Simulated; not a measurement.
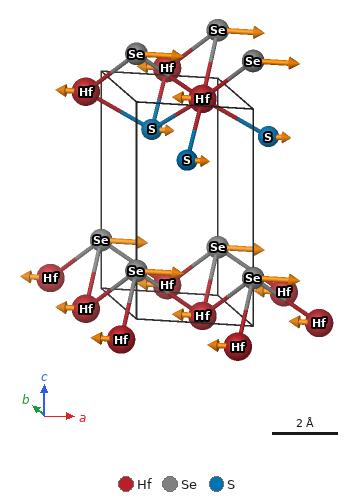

The lowest optical mode of crystalline HfSeS, space group P3m1 (No. 156), at the zone centre. Displacements are drawn as orange arrows; their common scale and sign are arbitrary. Style: ball-and-stick. Shown: the cell of the calculation, slightly off an axis.

Theory: DFT PBE, scalar-relativistic, plane waves, PAW. (plane-wave cutoff 420 eV; k-point mesh 12 × 12 × 4; occupations fixed; no spin polarisation)

Frequencies are those without the non-analytic (LO–TO) term.

Question: Is this crystal at a minimum with respect to the drawn distortion?

Answer: Yes: this softest mode has a real frequency, and so have all others here. That speaks for this wave vector alone: the rest of the zone isn't judged here. This is the E mode (doubly degenerate; one member of the set is drawn) at 102 cm⁻¹, the lowest optical level, infrared- and Raman-active by symmetry. The Se and S sublattices move against the Hf sublattice, along a; the kinetic energy is shared as Se 60 %, Hf 36 %, S 4 %. Its infrared intensity is 24 (D/Å)²/amu for the set.

Run time: the PBE phonon run behind this took 8.8 min on one thread of Intel Xeon Platinum 8488C (Sapphire Rapids), with a peak memory of 2.2 GiB. Launch command: `dft run input.yaml --threads 1 --pin off --max-ram 2560MiB --backend cpu --events-out ev --progress --plain --runs-dir out`. The host was shared with other jobs. The program was a development build.
